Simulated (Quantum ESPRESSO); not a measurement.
**Energy of Cu along an even scaling of the cell**

System: Cu (2 atoms in the cell).
Method: Kohn-Sham DFT of a periodic cell, PBE, SSSP 1.3 efficiency PBE, no spin polarisation (Quantum ESPRESSO 7.5).

The 7 runs differ only in the geometry, by an even scaling of the cell at fixed fractional positions. The structure derives from a Materials Project entry.

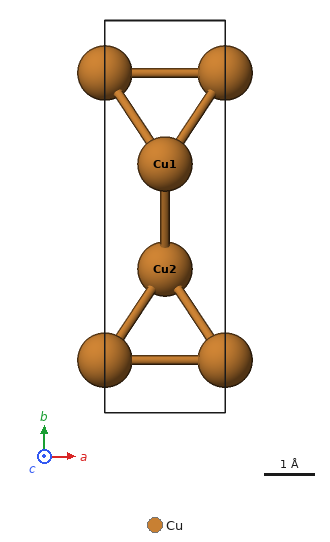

Figure 1. The structure of run 4 (ball-and-stick view of the cell 2 times as large as that of the calculation, set on its symmetry axes, along the c axis; atoms are numbered from 1 in the order of the input).

### Input file of run 4
```
&CONTROL
  calculation = 'scf'
  prefix = 'pwscf'
  outdir = './tmp'
  pseudo_dir = './pseudo'
  tprnfor = .true.
  tstress = .true.
  disk_io = 'low'
/
&SYSTEM
  ibrav = 0
  nat = 2
  ntyp = 1
  ecutwfc = 55
  ecutrho = 440
  nbnd = 18
  occupations = 'smearing'
  smearing = 'fd'
  degauss = 0.00367493
/
&ELECTRONS
  conv_thr = 4d-10
  electron_maxstep = 120
  mixing_beta = 0.5
/
ATOMIC_SPECIES
Cu    63.5460 Cu.paw.z_11.ld1.psl.v1.0.0-low.upf
CELL_PARAMETERS angstrom
   1.2184636900   -3.9763780104    0.0000000000
   1.2184636900    3.9763780104    0.0000000000
   0.0000000000    0.0000000000    2.4754955235
ATOMIC_POSITIONS crystal
Cu     0.8661333500    0.1338666500    0.7500000000
Cu     0.1338666500    0.8661333500    0.2500000000
K_POINTS automatic
11 11 11 0 0 0
```

### File pp_density.in of run 4
```
&INPUTPP
  prefix = 'pwscf'
  outdir = './tmp'
  filplot = 'density.dat'
  plot_num = 0
/
&PLOT
  nfile = 1
  filepp(1) = 'density.dat'
  iflag = 3
  output_format = 6
  fileout = 'density.cube'
/
```

### File pp_potential.in of run 4
```
&INPUTPP
  prefix = 'pwscf'
  outdir = './tmp'
  filplot = 'potential.dat'
  plot_num = 11
/
&PLOT
  nfile = 1
  filepp(1) = 'potential.dat'
  iflag = 3
  output_format = 6
  fileout = 'potential.cube'
/
```

Command:
```bash
OMP_NUM_THREADS=1 pw.x -in pw.in > pw.out
OMP_NUM_THREADS=1 pp.x -in pp_density.in > pp_density.out
OMP_NUM_THREADS=1 pp.x -in pp_potential.in > pp_potential.out
```

Run 3 has the same physical settings and fractional positions; its lattice vectors (Å) are:
```
   1.210286   -3.949690    0.000000
   1.210286    3.949690    0.000000
   0.000000    0.000000    2.458881
```

### Results, with one run withheld

| run | volume per atom (Å³) | free energy per atom, from the lowest run given (meV) | pressure (GPa) |
| --- | --- | --- | --- |
| 1 | 11.274 | 65.90 | 17.70 |
| 2 | 11.514 | 41.83 | 13.41 |
| 3 | 11.754 | ? | ? |
| 4 | 11.994 | 11.23 | 6.19 |
| 5 | 12.234 | 3.47 | 3.16 |
| 6 | 12.474 | 0.00 | 0.46 |
| 7 | 12.714 | 0.38 | −1.92 |

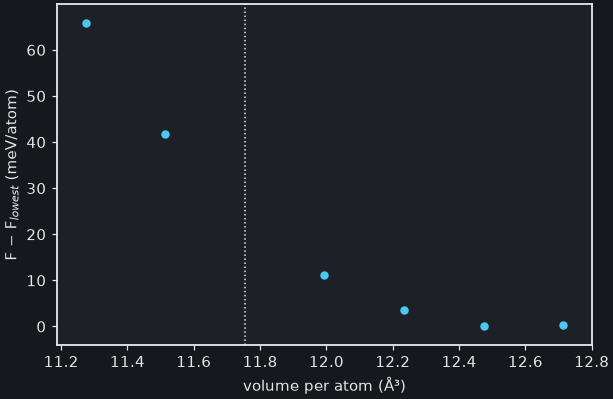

Figure 2. Free energy per atom of the runs given; the dotted line marks run 3.

Estimate the energy of run 3 from the others.

A cubic polynomial in V^(−2/3) (the Birch–Murnaghan form), fitted to the 6 runs given, misses them by under 0.01 meV per atom. With x = V^(−2/3) − 0.19062 Å⁻², it reads F = 10.343 + 3804.1 x + 3.452e+05 x² + 8.494e+05 x³ (meV per atom). At run 3 it gives 23.83 meV per atom, and the run itself gives 23.82. The slope of the fit gives a pressure −dF/dV of 10.14 GPa there, and the run prints 9.59 GPa. The two needn't agree exactly: the fit is approximate, and the printed stress carries an error of its own. The fit has its minimum at 12.568 Å³ per atom, where V d²F/dV² gives 128 GPa. Cell shape and fractional positions are held, so this is the stiffness under even scaling; the relaxed bulk modulus wasn't computed.

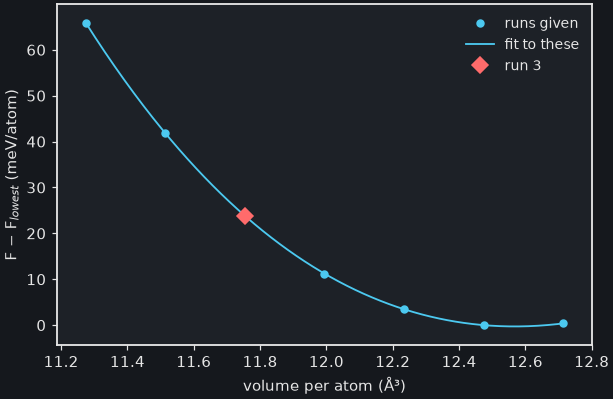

Figure 3. The fit and the withheld run.

### Some lines of the output (run 3)
```
[...]
     number of k points=   216  Fermi-Dirac smearing, width (Ry)=  0.0037
     total energy              =    -426.11747033 Ry
     total energy              =    -426.14729313 Ry
     total energy              =    -426.16903840 Ry
     total energy              =    -426.16916344 Ry
     total energy              =    -426.16916773 Ry
     total energy              =    -426.16916874 Ry
     total energy              =    -426.16916884 Ry
     total energy              =    -426.16916885 Ry
     the Fermi energy is    12.7700 ev
!    total energy              =    -426.16916885 Ry
     The total energy is F=E-TS. E is the sum of the following terms:
     Computing stress (Cartesian axis) and pressure
          total   stress  (Ry/bohr**3)                   (kbar)     P=       95.91
```

Run times: 7 timed runs behind this (PBE single point; inputs of 2 atoms) needed 61 to 69 s of wall time each (median 64 s), on one thread of Intel Xeon Platinum 8488C (Sapphire Rapids). The hosts were shared with other jobs.
